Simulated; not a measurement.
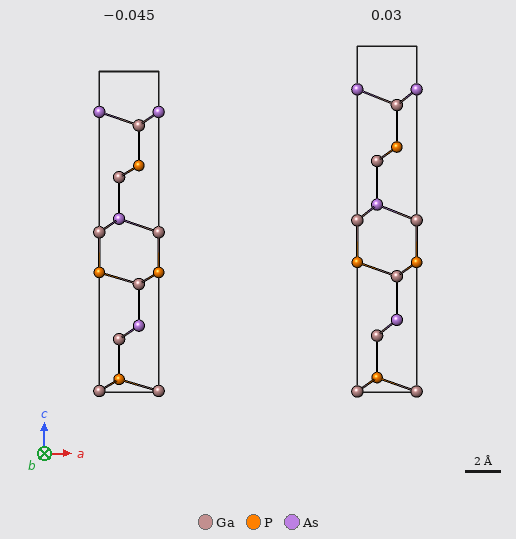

Solid Ga2AsP (set up in R3m), under strain along c alone (the other axes held, atoms relaxed), with energies (extrapolated to zero smearing) counted from the relaxed crystal, which is the row at zero. The picture shows the first and the last member. A ball-and-stick model of the cell of the calculation, seen along the b axis.

Computed with an electronic-structure code: DFT PBEsol, scalar-relativistic, plane waves, PAW. Set-up: plane-wave cutoff 420 eV; k-point mesh 12 × 12 × 2; occupations gaussian; smearing width 0.02 eV; no spin polarisation; atoms relaxed in a fixed cell; force threshold 0.008 eV/Å.

```csv
strain,energy (meV/atom),a (Å),c (Å),band gap (eV)
−0.045,22.65,3.922,18.361,0.66
−0.03,9.91,3.922,18.649,0.84
−0.015,2.44,3.922,18.937,1.00
0.0,0.00,3.922,19.226,0.96
0.015,?,?,?,?
0.03,9.05,3.922,19.803,0.65
```

### Estimate the missing row from the others, and compare with the calculation.

A parabola through three neighbouring rows (−0.015, 0.0, 0.03) gives, with Lagrange weights, (−0.3333)(2.44) + (1.0000)(0.00) + (0.3333)(9.05) = 2.20 meV/atom. The calculation gives 2.31 meV/atom (a = 3.922 Å, c = 19.514 Å). The estimate is 0.11 meV/atom too low. For the gap a parabola through the rows −0.015, 0.0, 0.03 gives 0.84 eV, and the calculation 0.82 eV (semilocal gaps, lower than measured ones as a rule). From the first member to the last: As–Ga 2.383 → 2.500 Å, Ga–P 2.299 → 2.401 Å, As–Ga 2.392 → 2.437 Å.

The whole series:

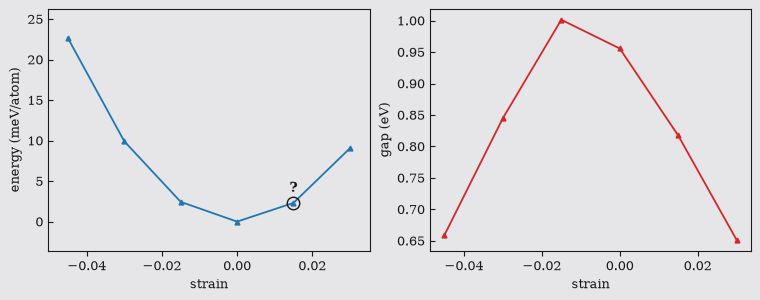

Wall-clock times with 12 atoms in the input, where recorded: PBEsol single point, 38 s; PBEsol relaxation (5 runs), 2.1 to 3.1 min each. They ran on one thread of Intel Xeon 6975P-C (Granite Rapids). Launch command: `dft run input.yaml --threads 1 --pin off --max-ram 2560MiB --backend cpu --events-out ev --progress --plain --runs-dir out`. Each time covers all that its run computed. The hosts were shared, and the program was a development build.
